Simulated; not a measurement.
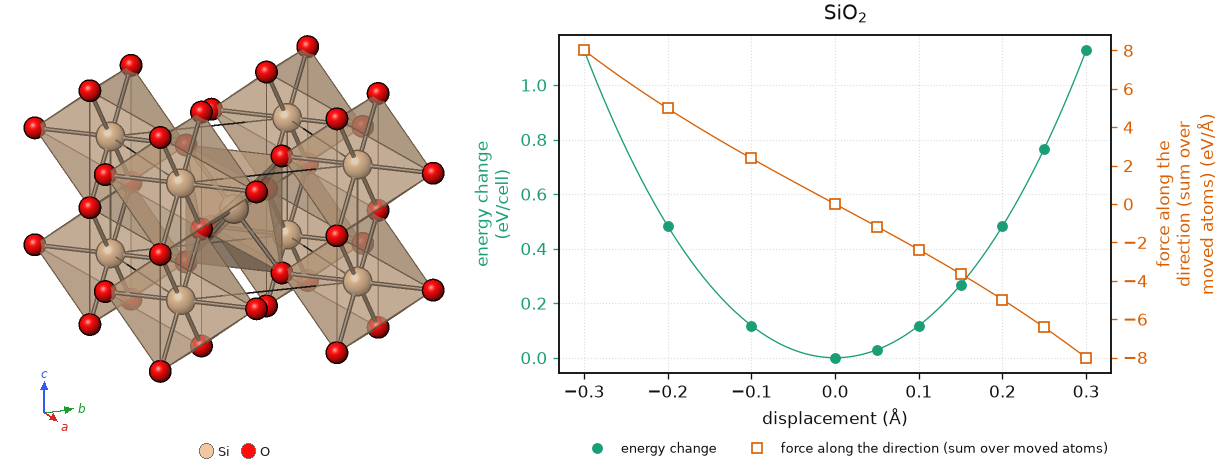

**Figure.** Energy change and force along the direction (sum over moved atoms) against displacement for SiO₂, space group P4_2/mnm (No. 136). The cell is drawn beside the plot.

The points at displacement −0.2, 0.1 and 0.3 follow from computed ones by symmetry.

The energy rises on both sides of the starting structure, which is therefore a minimum along this path. The energy change is 1.13 eV/cell at displacement −0.30 Å and 1.13 eV/cell at 0.30 Å; the lowest computed point is at displacement 0.00 Å (0.00 eV/cell), in a single well. The force along the direction (sum over moved atoms) falls from 8.0 eV/Å at displacement −0.30 Å to −8.0 eV/Å at 0.30 Å, and changes sign near 0.00 Å. The harmonic force constant k (E = k x²/2 near the start) is 23.4 eV/Å².

How it was computed, with an electronic-structure code: one atom of a crystal moved along a line, all else fixed, by plane-wave density functional theory with PAW datasets, free energies less that of the undisturbed cell; scalar-relativistic. Level: r2SCAN, no spin polarisation.

| setting | value |
| --- | --- |
| wave cutoff | 500 eV |
| k mesh | 6×6×8 |
| occupations | Gaussian |
| smearing width | 0.05 eV |
| k shift | (0, 0, 0) (mesh steps) |
| start | relaxed |
| moved atom | 1 |
| direction | (0, 0, 1) (Cartesian unit vector) |

The given structure:
```
CELL_PARAMETERS angstrom
4.18541 0.00000 0.00000
0.00000 4.18541 0.00000
0.00000 0.00000 2.66874
ATOMIC_POSITIONS crystal
Si 0.50000 0.50000 0.50000
Si 0.00000 0.00000 0.00000
O 0.69389 0.69389 0.00000
O 0.19389 0.80611 0.50000
O 0.30611 0.30611 0.00000
O 0.80611 0.19389 0.50000
```

Run times: 7 of the runs behind this (r2SCAN single point; inputs of 6 atoms) needed 4.7 to 9.5 s of wall time each (median 7.1 s), on 1 to 2 threads of Intel Xeon 6975P-C (Granite Rapids) or virtual AMD Turin (Zen 5). Launch command of the longest: `dft run input.yaml --threads 1 --pin off --max-ram 2560MiB --backend cpu --events-out ev --progress --plain --runs-dir out`. The hosts were shared, so the times are rough. The program was a development build.
